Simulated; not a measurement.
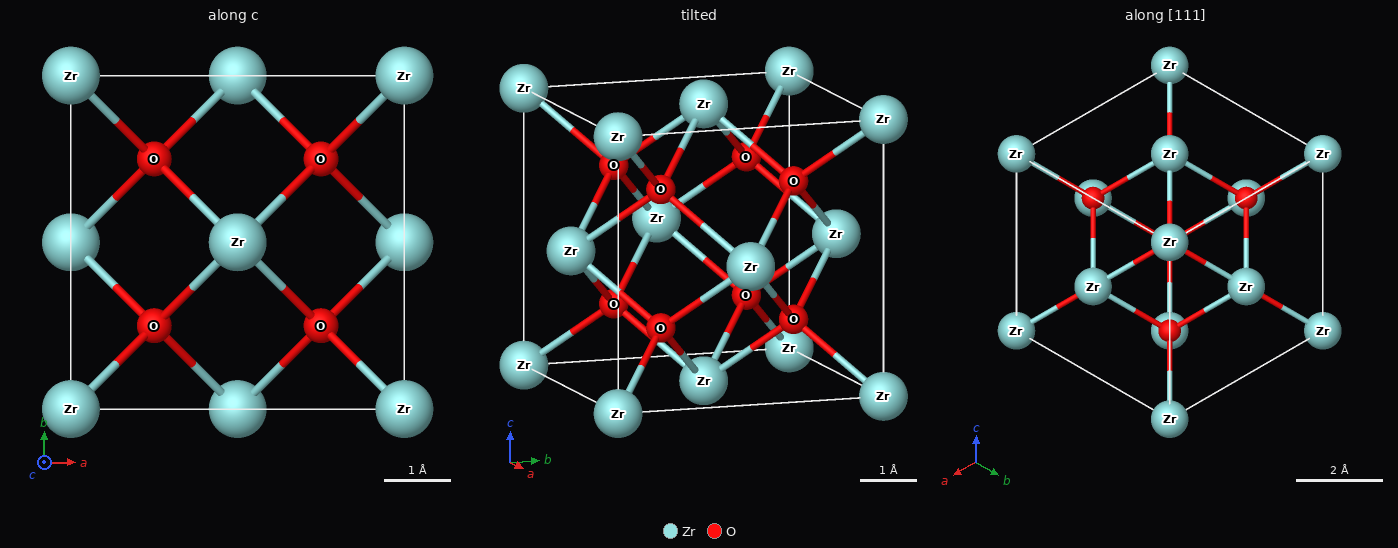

Shown here is a ball-and-stick view of the crystal, taken along the c axis, slightly off an axis and along [111]. The edges of the conventional unit cell are marked.

Treated as bonds: O–Zr up to 2.77 Å (cut-off distances).

What is the formula unit?

Answer. ZrO₂. The cell holds 4 Zr, 8 O, counting shared atoms by their share.

Which space group does it belong to?

Answer. Fm-3m (No. 225), with Zr on 4a and O on 8c.

Describe the bonded network.

Answer. The bonds build a three-dimensional framework.

The cell started as a structure as deposited in the Crystallography Open Database. Earlier steps of the study, as a rule a relaxation of our own, may have changed the cell and positions, so they can lie some per cent off the listed ones. It was run through an electronic-structure code as a DFT input.

At this level of theory the run's own cell isn't at rest (compressed, at 7 GPa), so its distances can differ from those at equilibrium, the more so the softer the solid.

A run of the PBE single point behind this (3 atoms in its input) took 0.71 s (wall time) on one thread of Arm Neoverse V1. Launch command: `dft run input.yaml --threads 1 --pin off --max-ram 2560MiB --backend cpu --events-out ev --progress --plain --runs-dir out`. The host was shared, and the program was a development build.
